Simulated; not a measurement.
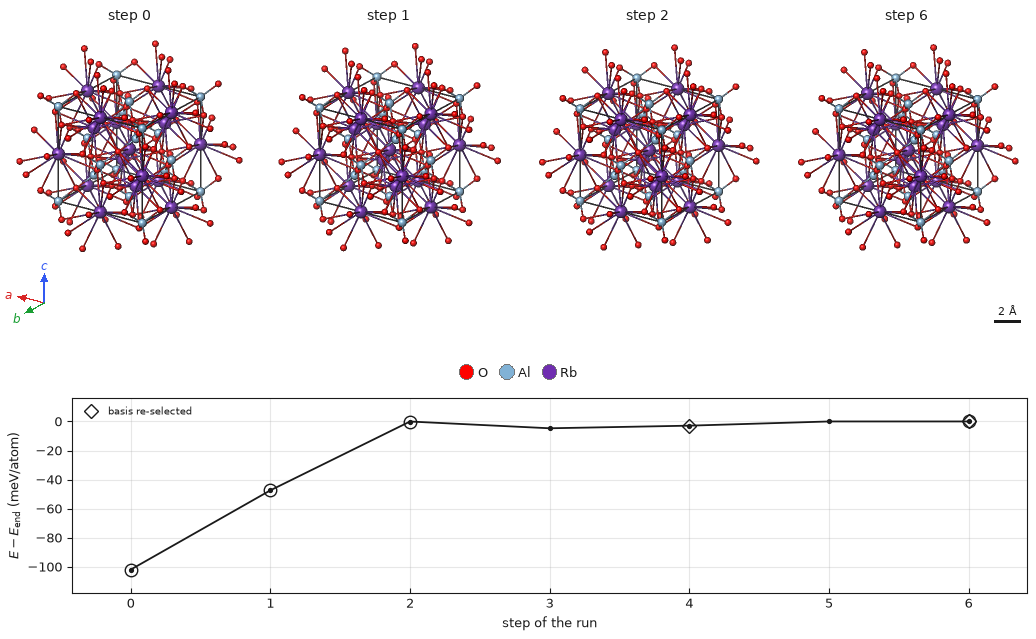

Frames of a relaxation of a crystal of RbAlO2 (set up in Fd-3m), marked on the history of the run. The picture is a ball-and-stick view of the conventional cell (4 times the calculation's cell), seen from a free direction. Lengths and directions refer to the drawn axes.

The start is a measured structure.

Computed with DFT, PAW plane waves, PBE. Set-up: plane-wave cutoff 420 eV; k-point mesh 6 × 6 × 6; occupations fermi dirac; smearing width 0.1 eV; no spin polarisation; cell and atoms relaxed; force threshold 0.03 eV/Å; at most 40 steps.

**What happens along the run?**

After 4 accepted moves (6 points after the start) the energy has risen by 102 meV per atom. With the target pressure of 20 GPa, the enthalpy E + pV changes by −43.9 meV per atom. All forces vanish by symmetry, so only the cell relaxes. The pressure goes from 8.66 to 20.00 GPa. The SCF was repeated twice at an unchanged geometry on a basis and grid sized afresh for the cell, which shifted the energy by 1.8 meV per atom at most. No atom moves by more than 0.005 Å relative to the cell. The drawn cell changes as follows: a = b = c 7.898 → 7.692 Å (−2.6 %); the volume changes by −7.6 %. Some distances before and after: Rb–Rb 3.420 → 3.331 Å, Al–Rb 3.420 → 3.331 Å, O–Rb 3.274 → 3.189 Å, Al–O 1.710 → 1.665 Å. The space group stays Fd-3m (No. 227). From step 0 to 1: volume −4.9 %, energy +54.6 meV per atom. From step 1 to 2: volume −2.9 %, energy +47.4 meV per atom. From step 2 to 6: energy +0.0 meV per atom.

```json
{"step": "0", "E − E(0), meV/atom": "0.00", "pressure, GPa": "8.66", "volume, Å³/atom": "15.393", "note": ""}
{"step": "1", "E − E(0), meV/atom": "54.55", "pressure, GPa": "15.65", "volume, Å³/atom": "14.642", "note": ""}
{"step": "2", "E − E(0), meV/atom": "101.91", "pressure, GPa": "20.43", "volume, Å³/atom": "14.211", "note": ""}
{"step": "3", "E − E(0), meV/atom": "97.26", "pressure, GPa": "19.99", "volume, Å³/atom": "14.248", "note": ""}
{"step": "4", "E − E(0), meV/atom": "99.06", "pressure, GPa": "19.72", "volume, Å³/atom": "14.248", "note": "same geometry, new basis"}
{"step": "5", "E − E(0), meV/atom": "101.95", "pressure, GPa": "20.00", "volume, Å³/atom": "14.224", "note": ""}
{"step": "6", "E − E(0), meV/atom": "101.96", "pressure, GPa": "20.00", "volume, Å³/atom": "14.224", "note": "same geometry, new basis"}
```

Cost: the run behind this (8 atoms in its input) took 29 s of wall time on 2 threads of AMD EPYC 9R14 (Zen 4). Command: `dft run input.yaml --threads 2 --pin off --max-ram 3584MiB --backend cpu --events-out ev --progress --plain --runs-dir out`. The host was shared, and the program was a development build.
